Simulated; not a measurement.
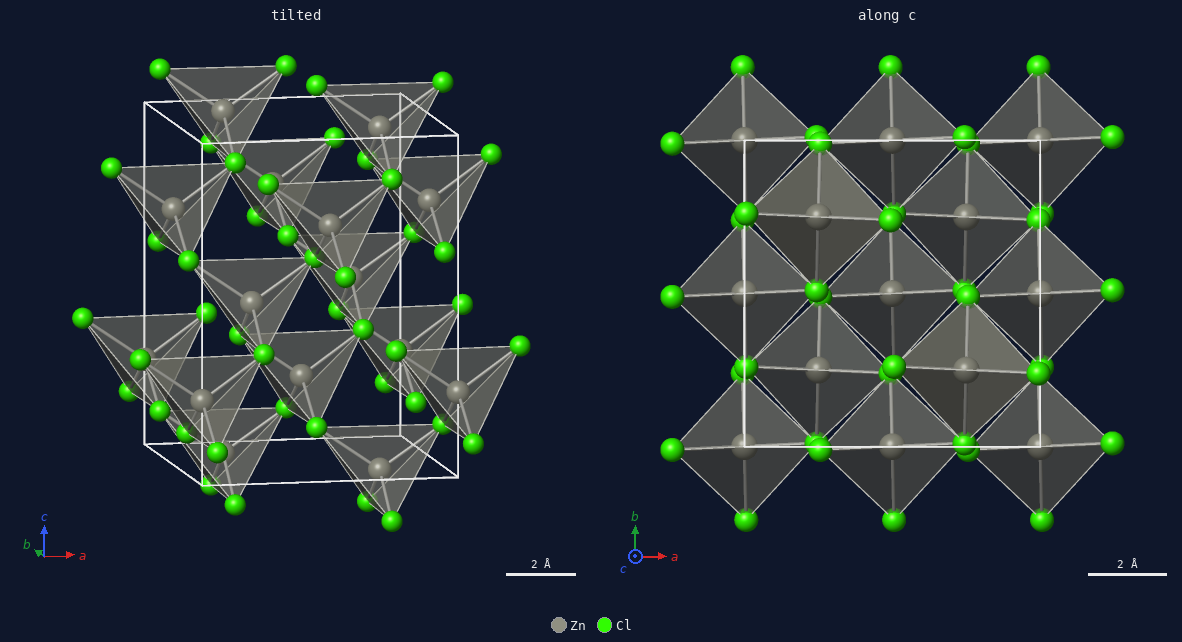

The figure gives a polyhedral picture of the atoms, viewed slightly off an axis and along the c axis. The edges of the conventional unit cell are marked. Some atoms of the next cells are drawn as well.

ZnCl₂, space group Fdd2 (No. 43), a = 7.681 Å, b = 7.952 Å, c = 10.152 Å, α = 90.00°, β = 90.00°, γ = 90.00°. Provenance: a structure based on an entry of the Crystallography Open Database. The cell was then strained or its atoms displaced on purpose. It was the input of a calculation with the program.

This one geometry was computed with an electronic-structure code (DFT, plane waves, PAW) at three levels of theory: HSE06, r2SCAN and PBE. It was relaxed with r2SCAN and then strained.

Question: Which level gives the highest pressure at this volume, and what does that say about its equilibrium volume?

Answer: Highest: PBE (1.7 GPa), which points to the largest equilibrium volume. Lowest, with the smallest volume: r2SCAN (0.0 GPa). Levels within 0.5 GPa of each other can't be told apart.

Question: How does the band gap change with the level of theory?

Answer: PBE: a gap of 4.12 eV, direct; r2SCAN: a gap of 4.73 eV, direct; HSE06: a gap of 5.66 eV, direct.

Question: Collect the results in a table.

Answer:
| level | cutoff (eV) | k-mesh of the run's cell | gap (eV) | pressure (GPa) |
| --- | --- | --- | --- | --- |
| HSE06 | 420 | 4×4×4 | 5.66 | 1.0 |
| r2SCAN | 500 | 6×6×6 | 4.73 | 0.0 |
| PBE | 420 | 6×6×6 | 4.12 | 1.7 |

Gaps are taken on the k-mesh, the band path or extra points of each run.

Wall time of the runs with 6 atoms in the input: PBE single point, 5.2 s; r2SCAN single point, 12 s; HSE06 single point, 1.8 min. They ran on 4 threads of Arm Neoverse V2. Launch command: `dft run input.yaml --threads 4 --pin off --max-ram 4608MiB --backend cpu --events-out ev --progress --plain --runs-dir out`. Each time covers all that its run computed. The hosts were shared, and the program was a development build.
